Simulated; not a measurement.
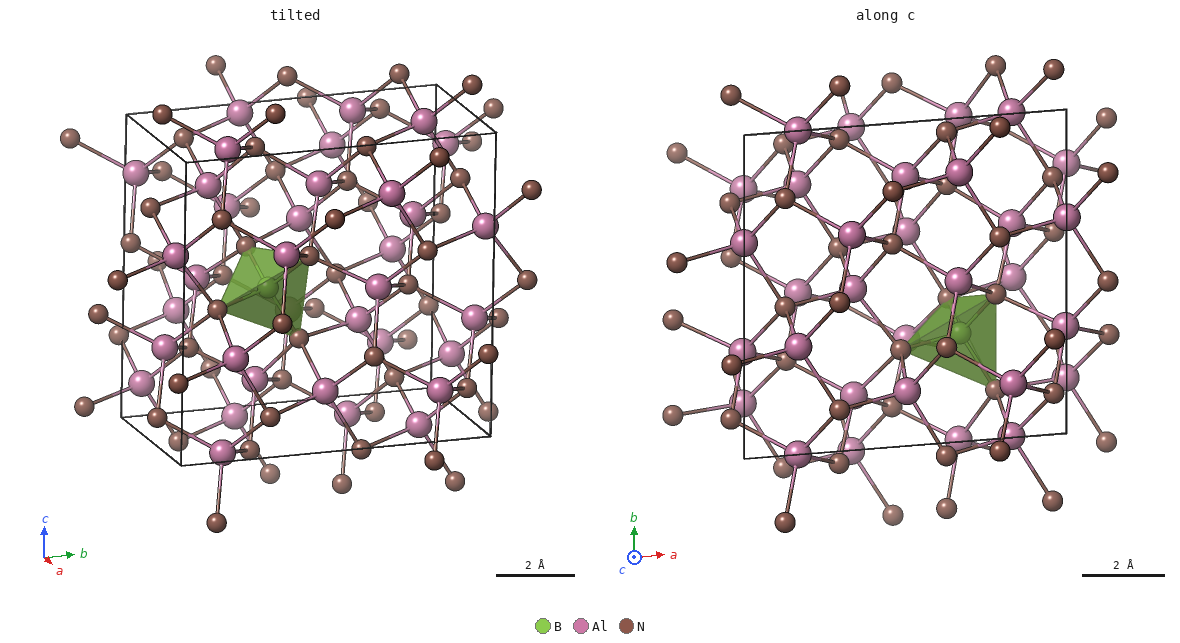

The figure gives a polyhedral picture of the atoms, viewed slightly off an axis and along the c axis. The edges of the simulation cell are marked. Some neighbours outside the box are added. Cell: a = 8.023 Å, b = 8.023 Å, c = 8.023 Å, α = 85.02°, β = 85.02°, γ = 85.02°.

- The material is Al₂₃BN₂₄.
- The lattice is rhombohedral (trigonal R) and the space group R3 (No. 146).
- One cell contains 23 Al, 1 B, 24 N, 48 atoms in all.
- The polyhedra are BN4 tetrahedra; they share no atoms with one another.
- Each B atom is coordinated by four N in a tetrahedral arrangement at about 1.7 Å. The Al atoms are each bonded to four N in a tetrahedral arrangement at about 1.9 to 2.0 Å.
- Taking every contact within bonding distance, one finds N 4.
- The bonds build a three-dimensional framework.

Starting structure: a structure listed in the Materials Project, repeated into a supercell with a point defect put in. The atoms were relaxed in a fixed cell with the program, DFT PBE, scalar-relativistic, plane waves, PAW.

Run time: a run of the PBE relaxation behind this (48 atoms in its input) needed 48 s of wall time on 4 threads of Arm Neoverse V2, with a peak memory of 1 GiB. The command was `dft run input.yaml --threads 4 --pin off --max-ram 6144MiB --backend cpu --events-out ev --progress --plain --runs-dir out`. The host was shared, and the program was a development build.
